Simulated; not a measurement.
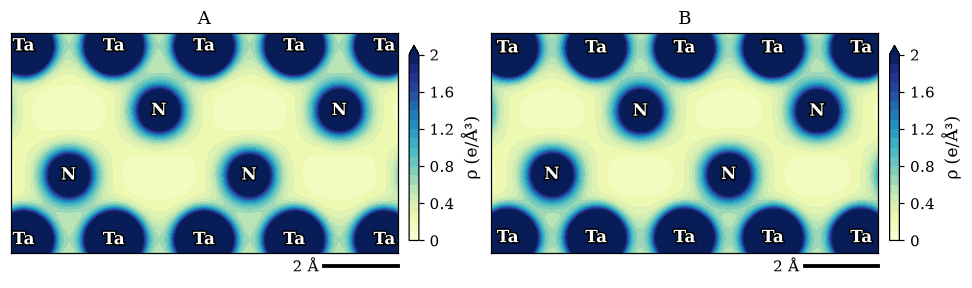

TaN. The valence electron density of two cells that differ in size, on the (110) plane of each (indices in the axes of the calculation cell), at one length scale and on one colour scale: A has 9.9 Å³ an atom and B 9.3.

Theory: Kohn-Sham DFT of a periodic cell, PBE, built-in PAW.

The larger cell:

```xyz
4
Lattice="3.0480 0.0000 0.0000 -1.5240 2.6396 0.0000 0.0000 0.0000 4.9180" Properties=species:S:1:pos:R:3 pbc="T T T"
Ta    0.0000    0.0000    0.0000
Ta    0.0000    0.0000    2.4590
N     0.0000    1.7598    1.2295
N     1.5240    0.8799    3.6885
```

The smaller cell: a = 2.986 Å, b = 2.986 Å, c = 4.818 Å, α = 90.00°, β = 90.00°, γ = 120.00°.

**What changes from the larger cell to the smaller?**

From the larger cell to the smaller, the shortest Ta–Ta contact goes from 2.46 to 2.41 Å, and the density at its midpoint from 0.6 to 0.65 e/Å³; Ta–N goes from 2.15 to 2.10 Å, and the density at its midpoint from 0.63 to 0.69 e/Å³; the pressure goes from 59 to 97 GPa.

Run times: of two timed runs behind this (PBE single point; inputs of 4 atoms), the shorter took 2.5 s of wall time and the longer 2.7 s, on one thread of Intel Xeon at 2.3 GHz. The hosts were shared with other jobs. The program was a development build.
